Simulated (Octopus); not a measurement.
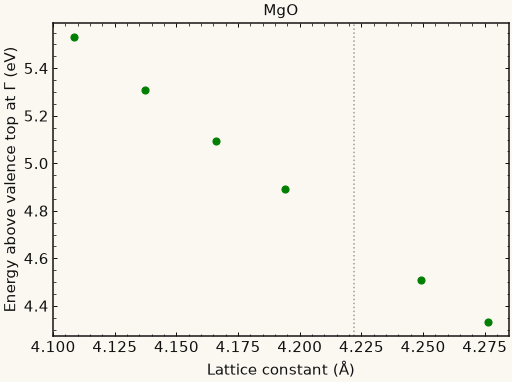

Lowest conduction level at Γ, counted from the valence-band top at Γ. One run is left out (dotted line).

System: rocksalt MgO, space group Fm-3m, 2 atoms in the primitive cell. The cell is scaled uniformly. Computed with Octopus 16.4: PBE, pseudodojo_pbe (PseudoDojo 0.5, PBE), no spin polarisation, no spin-orbit coupling, 11×11×11 k mesh, Fermi-Dirac smearing of 0.05 eV.

| cell | Γ (eV) |
| --- | --- |
| a = 4.108 Å | 5.53 |
| a = 4.137 Å | 5.31 |
| a = 4.166 Å | 5.10 |
| a = 4.194 Å | 4.89 |
| a = 4.249 Å | 4.51 |
| a = 4.276 Å | 4.33 |

> Fill in the row for a = 4.222 Å.

A fit through the other points against the logarithm of the volume gives 4.70 eV at Γ (a parabola). The run itself gives 4.70 eV, within 0.01 eV of the estimate.

LDA, GGA and most meta-GGA functionals understate gaps. The cell is a database's computed one.

Cost: 7 timed runs behind this (PBE equation of state; inputs of 2 atoms) took 3.3 to 3.6 min of wall time each (median 3.4 min), on one thread of Arm Neoverse V1. Launch command: `OMP_NUM_THREADS=1 octopus > out.log`. The hosts were shared, so the times are rough.
